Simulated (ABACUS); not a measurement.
**Ti: geometry relaxation (part 1 of 2)**

Ti (Im-3m, 1 atom in the cell), computed with Kohn-Sham DFT of a periodic cell, PW91, GBRV ultrasoft 1.5 PBE, no spin polarisation (ABACUS 3.10.1).

The structure derives from an entry of the Crystallography Open Database.

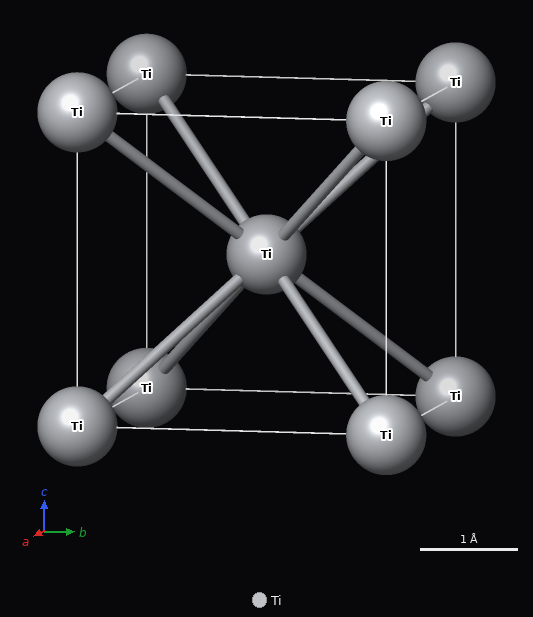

Fig. 1: The starting structure (ball-and-stick view of the cell 2 times as large as that of the calculation, set on its symmetry axes, seen slightly off an axis). Near neighbours in the crystal (not all of them lie inside the picture): Ti has 8 Ti at 2.84 Å.

Summary

- outcome: converged
- space group (tolerance 0.01 Å): Im-3m (229)
- electrons treated: 12
- free energy: −1623.4520 eV
- Fermi energy: 13.308 eV
- gap on the k-point mesh: none (metallic)
- pressure: −0.05 GPa
- final volume: 17.17 Å³
- largest force (length of the vector) at the end: under 0.001 eV/Å
- final cell: a = 2.815 Å, b = 2.815 Å, c = 2.815 Å, α = 109.47°, β = 109.47°, γ = 109.47°
- hardware: 4 threads of Intel Xeon (Granite Rapids), 16 GiB of memory available, shared host

The input
```python
"""Relaxation by an ASE optimiser with ABACUS as a small file-based calculator."""
import re
import subprocess
import spglib
from ase import Atoms
import numpy as np
from ase.calculators.calculator import Calculator, all_changes
from ase.filters import FrechetCellFilter
from ase.io import read
from ase.optimize import BFGSLineSearch
from ase.stress import full_3x3_to_voigt_6_stress
from ase.units import Bohr, GPa

atoms = read("Ti.cif")
cell, frac, numbers = spglib.standardize_cell((atoms.cell[:], atoms.get_scaled_positions(), atoms.numbers), to_primitive=True, symprec=1e-4)
atoms = Atoms(numbers=numbers, cell=cell, scaled_positions=frac, pbc=True)  # the primitive cell
atoms = atoms[(-atoms.numbers).argsort(kind="stable")]  # ABACUS lists atoms element by element
pseudo = {'Ti': 'ti_pbe_v1.4.uspp.F.UPF'}
orbital = {}
magmoms = None
kmesh = [9, 9, 9]
params = {
    'suffix': 'Ti',
    'calculation': 'scf',
    'basis_type': 'pw',
    'pseudo_dir': './',
    'symmetry': 1,
    'dft_functional': 'GGA_X_PW91+GGA_C_PW91',
    'ecutwfc': 40,
    'pseudo_rcut': 10,
    'nspin': 1,
    'nbands': 10,
    'ks_solver': 'dav',
    'smearing_method': 'fd',
    'smearing_sigma': 0.00367493,
    'scf_thr': 1e-08,
    'scf_nmax': 100,
    'mixing_type': 'broyden',
    'mixing_beta': 0.7,
    'cal_force': 1,
    'cal_stress': 1,
    'ecutrho': 320,
    'kpar': 4,
}


def write_input(atoms):
    symbols = atoms.get_chemical_symbols()
    elements = list(dict.fromkeys(symbols))
    lines = ["ATOMIC_SPECIES"] + [f"{e} {atoms.get_masses()[symbols.index(e)]:.4f} {pseudo[e]}" for e in elements]
    if orbital:
        lines += ["", "NUMERICAL_ORBITAL"] + [orbital[e] for e in elements]
    lines += ["", "LATTICE_CONSTANT", f"{1 / Bohr:.10f}", "", "LATTICE_VECTORS"]
    lines += [" ".join(f"{x:.10f}" for x in v) for v in atoms.cell]
    lines += ["", "ATOMIC_POSITIONS", "Direct"]
    for e in elements:
        lines += ["", e, "0.0", str(symbols.count(e))]
        for i, p in enumerate(atoms.get_scaled_positions(wrap=False)):
            if symbols[i] == e:
                mag = "" if magmoms is None else " mag " + " ".join(str(x) for x in (magmoms[i] if isinstance(magmoms[i], list) else [magmoms[i]]))
                lines.append(" ".join(f"{x:.10f}" for x in p) + " 1 1 1" + mag)
    open("STRU", "w").write("\n".join(lines) + "\n")
    open("KPT", "w").write("K_POINTS\n0\nGamma\n%d %d %d 0 0 0\n" % tuple(kmesh))
    open("INPUT", "w").write("INPUT_PARAMETERS\n" + "".join(f"{k:<20s}{v}\n" for k, v in params.items()))


class Abacus(Calculator):
    implemented_properties = ["energy", "free_energy", "forces", "stress"]

    def calculate(self, atoms=None, properties=("energy",), system_changes=all_changes):
        super().calculate(atoms, properties, system_changes)
        write_input(self.atoms)
        subprocess.run(['mpirun', '-np', '4', 'abacus'], check=True)
        log = open("OUT.Ti/running_scf.log").read()
        if "charge density convergence is achieved" not in log:
            raise RuntimeError("SCF not converged")
        rows = lambda title, n: np.array([l.split()[-3:] for l in log.split(title)[-1].split("\n")[2:2 + n]], float)
        energy = float(re.findall(r"FINAL_ETOT_IS (\S+)", log)[-1])
        stress = -rows("TOTAL-STRESS", 3) / 10 * GPa  # ABACUS prints kbar, compression positive
        self.results = dict(energy=energy, free_energy=energy, forces=rows("TOTAL-FORCE", len(self.atoms)), stress=full_3x3_to_voigt_6_stress(stress))


atoms.calc = Abacus()
opt = BFGSLineSearch(FrechetCellFilter(atoms), logfile="opt.log", trajectory="relax.traj")
print("optimiser converged:", opt.run(fmax=0.03, steps=60))
```

File Ti.cif
```
data_Ti
_cell_length_a 3.28200000
_cell_length_b 3.28200000
_cell_length_c 3.28200000
_cell_angle_alpha 90.00000000
_cell_angle_beta 90.00000000
_cell_angle_gamma 90.00000000
_space_group_name_H-M_alt 'Im-3m'
_space_group_name_Hall '-I 4 2 3'
_space_group_IT_number 229
loop_
_space_group_symop_operation_xyz
'x,y,z'
'-x,-y,-z'
'-y,x,z'
'y,-x,-z'
'-x,-y,z'
'x,y,-z'
'y,-x,z'
'-y,x,-z'
'x,-y,-z'
'-x,y,z'
'-y,-x,-z'
'y,x,z'
'-x,y,-z'
'x,-y,z'
'y,x,-z'
'-y,-x,z'
'z,x,y'
'-z,-x,-y'
'z,-y,x'
'-z,y,-x'
'z,-x,-y'
'-z,x,y'
'z,y,-x'
'-z,-y,x'
'-z,x,-y'
'z,-x,y'
'-z,-y,-x'
'z,y,x'
'-z,-x,y'
'z,x,-y'
'-z,y,x'
'z,-y,-x'
'y,z,x'
'-y,-z,-x'
'x,z,-y'
'-x,-z,y'
'-y,z,-x'
'y,-z,x'
'-x,z,y'
'x,-z,-y'
'-y,-z,x'
'y,z,-x'
'-x,-z,-y'
'x,z,y'
'y,-z,-x'
'-y,z,x'
'x,-z,y'
'-x,z,-y'
'x+1/2,y+1/2,z+1/2'
'-x+1/2,-y+1/2,-z+1/2'
'-y+1/2,x+1/2,z+1/2'
'y+1/2,-x+1/2,-z+1/2'
'-x+1/2,-y+1/2,z+1/2'
'x+1/2,y+1/2,-z+1/2'
'y+1/2,-x+1/2,z+1/2'
'-y+1/2,x+1/2,-z+1/2'
'x+1/2,-y+1/2,-z+1/2'
'-x+1/2,y+1/2,z+1/2'
'-y+1/2,-x+1/2,-z+1/2'
'y+1/2,x+1/2,z+1/2'
'-x+1/2,y+1/2,-z+1/2'
'x+1/2,-y+1/2,z+1/2'
'y+1/2,x+1/2,-z+1/2'
'-y+1/2,-x+1/2,z+1/2'
'z+1/2,x+1/2,y+1/2'
'-z+1/2,-x+1/2,-y+1/2'
'z+1/2,-y+1/2,x+1/2'
'-z+1/2,y+1/2,-x+1/2'
'z+1/2,-x+1/2,-y+1/2'
'-z+1/2,x+1/2,y+1/2'
'z+1/2,y+1/2,-x+1/2'
'-z+1/2,-y+1/2,x+1/2'
'-z+1/2,x+1/2,-y+1/2'
'z+1/2,-x+1/2,y+1/2'
'-z+1/2,-y+1/2,-x+1/2'
'z+1/2,y+1/2,x+1/2'
'-z+1/2,-x+1/2,y+1/2'
'z+1/2,x+1/2,-y+1/2'
'-z+1/2,y+1/2,x+1/2'
'z+1/2,-y+1/2,-x+1/2'
'y+1/2,z+1/2,x+1/2'
'-y+1/2,-z+1/2,-x+1/2'
'x+1/2,z+1/2,-y+1/2'
'-x+1/2,-z+1/2,y+1/2'
'-y+1/2,z+1/2,-x+1/2'
'y+1/2,-z+1/2,x+1/2'
'-x+1/2,z+1/2,y+1/2'
'x+1/2,-z+1/2,-y+1/2'
'-y+1/2,-z+1/2,x+1/2'
'y+1/2,z+1/2,-x+1/2'
'-x+1/2,-z+1/2,-y+1/2'
'x+1/2,z+1/2,y+1/2'
'y+1/2,-z+1/2,-x+1/2'
'-y+1/2,z+1/2,x+1/2'
'x+1/2,-z+1/2,y+1/2'
'-x+1/2,z+1/2,-y+1/2'
loop_
_atom_site_label
_atom_site_type_symbol
_atom_site_symmetry_multiplicity
_atom_site_Wyckoff_symbol
_atom_site_fract_x
_atom_site_fract_y
_atom_site_fract_z
_atom_site_occupancy
Ti1 Ti 2 a 0.0000000000 0.0000000000 0.0000000000 1
```

File INPUT
```
INPUT_PARAMETERS
suffix              Ti
calculation         scf
basis_type          pw
pseudo_dir          ./
symmetry            1
dft_functional      GGA_X_PW91+GGA_C_PW91
ecutwfc             40
pseudo_rcut         10
nspin               1
nbands              10
ks_solver           dav
smearing_method     fd
smearing_sigma      0.00367493
scf_thr             1e-08
scf_nmax            100
mixing_type         broyden
mixing_beta         0.7
cal_force           1
cal_stress          1
ecutrho             320
kpar                4
```

File STRU
```
ATOMIC_SPECIES
Ti 47.8670 ti_pbe_v1.4.uspp.F.UPF

LATTICE_CONSTANT
1.8897261258

LATTICE_VECTORS
-1.6252380268 1.6252380268 1.6252380268
1.6252380268 -1.6252380268 1.6252380268
1.6252380268 1.6252380268 -1.6252380268

ATOMIC_POSITIONS
Direct

Ti
0.0
1
-0.0000000000 0.0000000000 0.0000000000 1 1 1
```

File KPT
```
K_POINTS
0
Gamma
9 9 9 0 0 0
```

Launch command:
```bash
OMP_NUM_THREADS=1 python run_abacus.py > log
```

Log
```
ABACUS v3.10.1

               Atomic-orbital Based Ab-initio Computation at UStc

 ------------------------------------------------------------------------------------

 READING GENERAL INFORMATION
                           global_out_dir = OUT.Ti/
                           global_in_card = INPUT
                               pseudo_dir = ./
                              orbital_dir =
                                    DSIZE = 4
                                    GSIZE = 1

 READING UNITCELL INFORMATION
                                    ntype = 1
                  lattice constant (Bohr) = 1.88973
              lattice constant (Angstrom) = 1

 READING ATOM TYPE 1
                               atom label = Ti
                      L=0, number of zeta = 1
                      L=1, number of zeta = 1
                      L=2, number of zeta = 1
             number of atom for this type = 1

                        TOTAL ATOM NUMBER = 1
DIRECT COORDINATES
    atom                   x                   y                   z     mag                  vx                  vy                  vz
taud_Ti1            0.0000000000        0.0000000000        0.0000000000  0.0000        0.0000000000        0.0000000000        0.0000000000

                          Volume (Bohr^3) = 115.88
                             Volume (A^3) = 17.1716

 Lattice vectors: (Cartesian coordinate: in unit of a_0)
             -1.62524            +1.62524            +1.62524
             +1.62524            -1.62524            +1.62524
             +1.62524            +1.62524            -1.62524
 Reciprocal vectors: (Cartesian coordinate: in unit of 2 pi/a_0)
                   +0           +0.307647           +0.307647
            +0.307647                  +0           +0.307647
            +0.307647           +0.307647                  +0
 The esolver type has been set to : ksdft_pw

                PAO radial cut off (Bohr) = 10

 Read in pseudopotential file is ti_pbe_v1.4.uspp.F.UPF
                     pseudopotential type = US
          exchange-correlation functional = PBE
                 nonlocal core correction = 1
                        valence electrons = 12
                                     lmax = 2
                           number of zeta = 4
                     number of projectors = 6
                           L of projector = 0
                           L of projector = 0
                           L of projector = 1
                           L of projector = 1
                           L of projector = 2
                           L of projector = 2
 XC functional updated to : GGA_X_PW91+GGA_C_PW91
          exchange-correlation functional = GGA_X_PW91+GGA_C_PW91
     initial pseudo atomic orbital number = 10

 SETUP THE ELECTRONS NUMBER
            electron number of element Ti = 12
      total electron number of element Ti = 12
            AUTOSET number of electrons:  = 12
                           occupied bands = 6
                                   NBANDS = 10
                                   NLOCAL = 9

%%%%%%%%%%%%%%%%%%%%%%%%%%%%%%%%%%%%%%%%%%%%%%%%%%%%%%%%%%%%%%%%%%%%%%%%%%%%%%%%%%%%%%%%%%%%%%%%%%%%%%%%%%
 Warning: the number of valence electrons in pseudopotential > 4 for Ti: [Ar] 3d2 4s2
 Pseudopotentials with additional electrons can yield (more) accurate outcomes, but may be less efficient.
 If you're confident that your chosen pseudopotential is appropriate, you can safely ignore this warning.
%%%%%%%%%%%%%%%%%%%%%%%%%%%%%%%%%%%%%%%%%%%%%%%%%%%%%%%%%%%%%%%%%%%%%%%%%%%%%%%%%%%%%%%%%%%%%%%%%%%%%%%%%%

 SETUP THE PLANE WAVE BASIS
 energy cutoff for charge/potential (unit:Ry) = 160
            fft grid for charge/potential = [ 24, 24, 24 ]
                        fft grid division = [ 1, 1, 1 ]
        big fft grid for charge/potential = [ 32, 32, 32 ]
                                     nbxx = 32768
                                     nrxx = 13824

 SETUP PLANE WAVES FOR CHARGE/POTENTIAL
                    number of plane waves = 3997
                         number of sticks = 341

 PARALLEL PW FOR CHARGE/POTENTIAL
     PROC   COLUMNS(POT)             PW
        1            341           3997
 --------------- sum -------------------
        1            341           3997
                            number of |g| = 72
                                  max |g| = 14.3863
                                  min |g| = 0

 energy cutoff for dense charge/potential (unit:Ry) = 320
      fft grid for dense charge/potential = [ 32, 32, 32 ]
                                     nrxx = 32768

 SETUP PLANE WAVES FOR dense CHARGE/POTENTIAL
                    number of plane waves = 11057
                         number of sticks = 677

 PARALLEL PW FOR dense CHARGE/POTENTIAL
     PROC   COLUMNS(POT)             PW
        1            677          11057
 --------------- sum -------------------
        1            677          11057
                            number of |g| = 142
                                  max |g| = 28.7726
                                  min |g| = 0

----------- Double Check Mixing Parameters Begin ------------
mixing_type: broyden
mixing_beta: 0.7
mixing_gg0: 1
mixing_gg0_min: 0.1
mixing_ndim: 8
----------- Double Check Mixing Parameters End ------------

 LATTICE VECTORS: (CARTESIAN COORDINATE: IN UNIT OF A0)
             -1.62524            +1.62524            +1.62524
             +1.62524            -1.62524            +1.62524
             +1.62524            +1.62524            -1.62524
                       right hand lattice = 1
                                   NORM_A = 2.81499
                                   NORM_B = 2.81499
                                   NORM_C = 2.81499
                           ALPHA (DEGREE) = 109.471
                           BETA  (DEGREE) = 109.471
                           GAMMA (DEGREE) = 109.471

 The lattice vectors have been changed (STRU_SIMPLE.cif)

(for optimal symmetric configuration:)
                             BRAVAIS TYPE = 2
                     BRAVAIS LATTICE NAME = 02. Cubic I (body-centered)
                                    ibrav = 2
                                    IBRAV = 2
                                  BRAVAIS = BODY CENTERED CUBIC
                       LATTICE CONSTANT A = 3.25048
Original cell was already a primitive cell.
                        ROTATION MATRICES = 48
              PURE POINT GROUP OPERATIONS = 48
                   SPACE GROUP OPERATIONS = 48
                              POINT GROUP = O_h
               POINT GROUP IN SPACE GROUP = O_h
```
